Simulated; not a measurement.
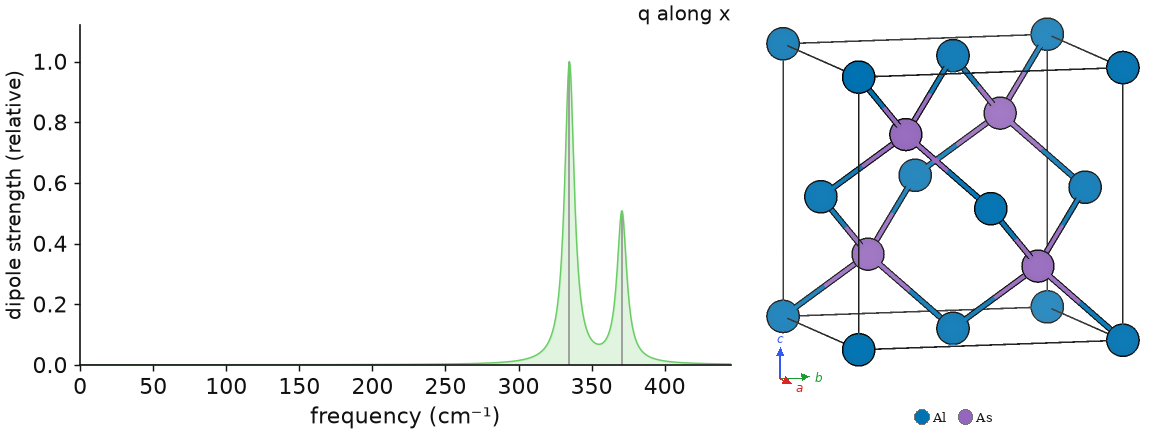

**Figure.** Polar optical modes, transverse and longitudinal, approaching the zone centre along x for AlAs, space group F-43m (No. 216). Lines are broadened by Lorentzians of 8 cm⁻¹ full width; the spectrum is scaled to its strongest line. The conventional cell is drawn beside the plot.

The transverse (TO, twofold) lines lie at 334.8 and the longitudinal (LO) ones at 370.7 cm⁻¹, the same along x, y and z by the cubic symmetry.

Calculation: optical phonons of an insulator on the approach to the zone centre along x, y and z with the field of polar modes, imaginary frequencies are negative; plane waves with PAW datasets. Level: PBEsol, no spin polarisation.

- wave cutoff: 420 eV
- k mesh: 8×8×8
- occupations: fixed
- pressure: −3 GPa

Starting cell:
```
CELL_PARAMETERS angstrom
0.00000 2.88076 2.88076
2.88076 0.00000 2.88076
2.88076 2.88076 0.00000
ATOMIC_POSITIONS crystal
Al 0.00000 0.00000 0.00000
As 0.75000 0.75000 0.75000
```

Limits of the calculation: response not fully shown to be converged on the k mesh.

Input of the run:
```
crystal:
  lattice:
    - [0.0, 2.880761375, 2.880761375]
    - [2.880761375, 0.0, 2.880761375]
    - [2.880761375, 2.880761375, 0.0]
  atoms:
    - { symbol: Al, position: [0.0, 0.0, 0.0] }
    - { symbol: As, position: [0.75, 0.75, 0.75] }
basis:
  ecutwfc: 420
kpoints:
  mp_grid: { grid: [8, 8, 8] }
hamiltonian:
  xc: pbesol
scf:
  occupations: { method: fixed }
output:
  eigenvalues: true
phonons:
  method: dfpt
  dielectric: true
  rigid_motions: translations
  eigenvectors: true
```

Command:
```bash
dft run input.yaml --threads 1 --pin off --max-ram 3072MiB --backend cpu --events-out ev --progress --plain --runs-dir out
```

The PBEsol phonon run behind this needed 2 min on one thread of Intel Xeon at 2.5 GHz (Skylake/Cascade Lake), with a peak memory of 0.6 GiB. The host was shared, so the time is rough. The program was a development build.
